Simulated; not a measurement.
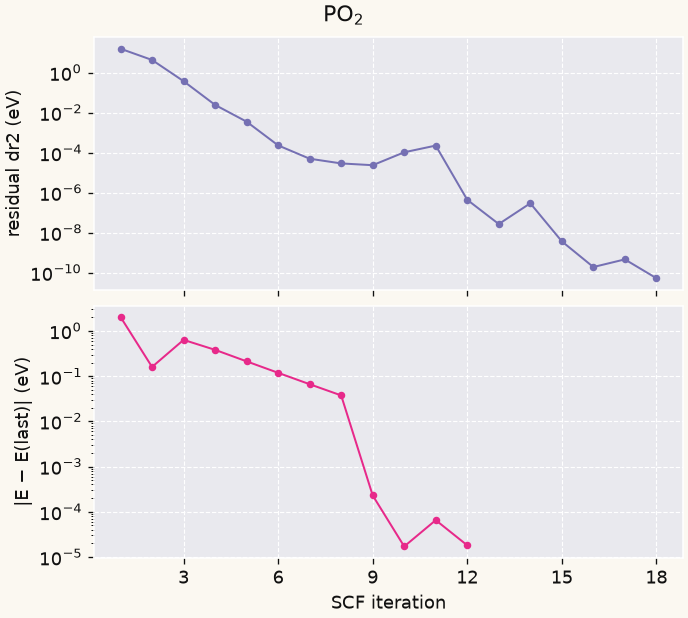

The plot shows the SCF iterations of a calculation: density residual dr2, distance of the Harris–Foulkes energy from its last value. Energy differences below 3 × 10⁻⁶ eV aren't drawn. dr2 is the charge part; the magnetisation has a residual of its own.

- system: PO2 (Ima2, 12 atoms in the cell)
- method: unnamed code, DFT PBE, scalar-relativistic, plane waves, PAW; cutoff 420 eV, 4×4×4 k-mesh, Gaussian smearing of 0.1 eV, collinear spins

### Did the calculation converge?

Converged, in 18 iterations. The residual falls unevenly and jumps up by a factor of two or more 4 times on the way down. The program keeps the magnetisation out of the quasi-Newton mixer until iteration 7 and then restarts the mixer with it. The program put off closing at iteration 15, as the moment had not settled.

### Read the residual at the first and at the last step drawn.

It starts near 20 and ends near 5 × 10⁻¹¹ eV.

Run time: the PBE single point behind this (12 atoms in its input) needed 43 s on 2 threads of Arm Neoverse V2, with a peak memory of 0.61 GiB. The host was shared, and the program was a development build.
